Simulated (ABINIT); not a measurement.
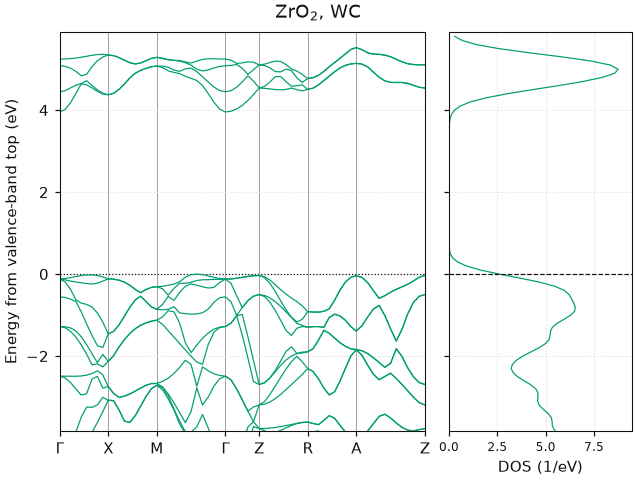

Band structure and density of states of ZrO$_{2}$, space group P4_2/nmc, 6 atoms in the cell (a = 3.596 Å, c = 5.177 Å (tetragonal axes)). Method: WC, JTH PAW PBE v2.0, no spin polarisation, no spin-orbit coupling, 7×7×5 k mesh, 626 eV cutoff (ABINIT 10.8.3 (patched build)). Energies are counted from the top of the valence band. The path runs straight from each named point to the next. The DOS curve is built from the levels of the k mesh with Gaussians 0.55 eV wide, which also blur the band edges; ripples of that width can come from the mesh.

The material is gapped. The gap along this path is 3.95 eV and indirect, from the valence-band top between M and Γ to the conduction-band bottom at Γ; the smallest direct gap is 4.07 eV, at Γ. At Z the top valence band lies only 0.04 eV lower. The top valence band spans 0.9 eV and the lowest conduction band 1.2 eV. The direct gaps are 5.38 eV at M, 4.57 eV at Z and 5.18 eV at A. Within the window shown, the tallest peak of the filled states lies 0.8 eV under the valence-band top, at about 6.5 states per eV and cell.

The PAW data sets were made with another functional. LDA, GGA and most meta-GGA functionals understate gaps. The usual form of ZrO2 is monoclinic.

The WC band structure behind this (6 atoms in its input) took 3.5 min of wall time on one thread of Arm Neoverse V2. The command was `abinit run.abi > log 2>&1`. The host was shared, so the time is rough.
